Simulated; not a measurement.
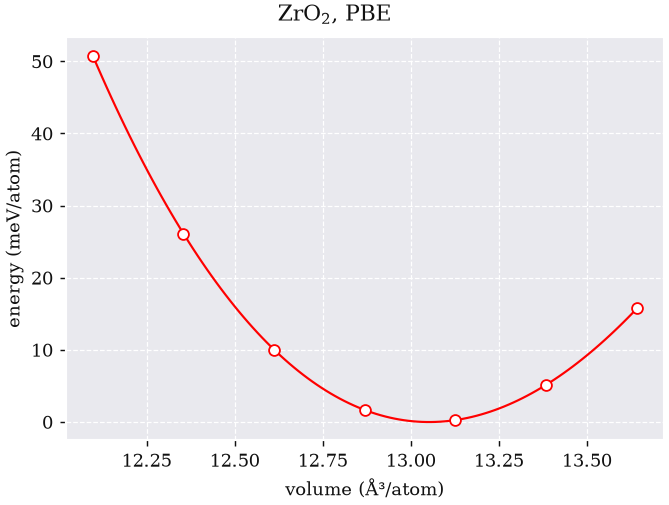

The figure shows the energy against volume for ZrO₂, space group P4_2/mnm (No. 136).

Starting cell:
```
CELL_PARAMETERS angstrom
4.86771 0.00000 0.00000
0.00000 4.86771 0.00000
0.00000 0.00000 3.25880
ATOMIC_POSITIONS crystal
Zr 0.50000 0.50000 0.50000
Zr 0.00000 0.00000 0.00000
O 0.30560 0.69440 0.00000
O 0.80560 0.80560 0.50000
O 0.19440 0.19440 0.50000
O 0.69440 0.30560 0.00000
```

How it was computed, with an electronic-structure code: all-electron LAPW DFT, no spin polarisation; energies at scaled volumes of the given cell, shape and fractions fixed, counted from the fit's minimum, third-order Birch-Murnaghan fit. Level: PBE.

```json
{"setting": "k mesh", "value": "6×6×8"}
{"setting": "occupations", "value": "Fermi–Dirac"}
{"setting": "smearing width", "value": "0.05 eV"}
{"setting": "potentials", "value": "all electron LAPW, scalar relativistic"}
{"setting": "program settings", "value": "basis error eV/atom 0.001"}
```

From this curve and the settings, what does the calculation give for the pressure at the same points?

The pressure falls from 18.19 GPa at volume 12.10 Å³/atom to −8.22 GPa at 13.64 Å³/atom, and changes sign near 13.05 Å³/atom.

```
volume (Å³/atom)  pressure (GPa)
           12.10           18.19
           12.35           12.58
           12.61            7.52
           12.87            2.96
           13.13           -1.16
           13.38           -4.87
           13.64           -8.22
```

Note: the atomic fractions, and in a volume scan the shape, are frozen while scaling, which makes layered, chain and framework solids too stiff.

Time and hardware: the PBE equation of state behind this (6 atoms in its input) needed 8.4 min (wall time) on 4 threads of Intel Xeon at 2.5 GHz (Skylake/Cascade Lake). The host was shared with other jobs. The program was a development build.
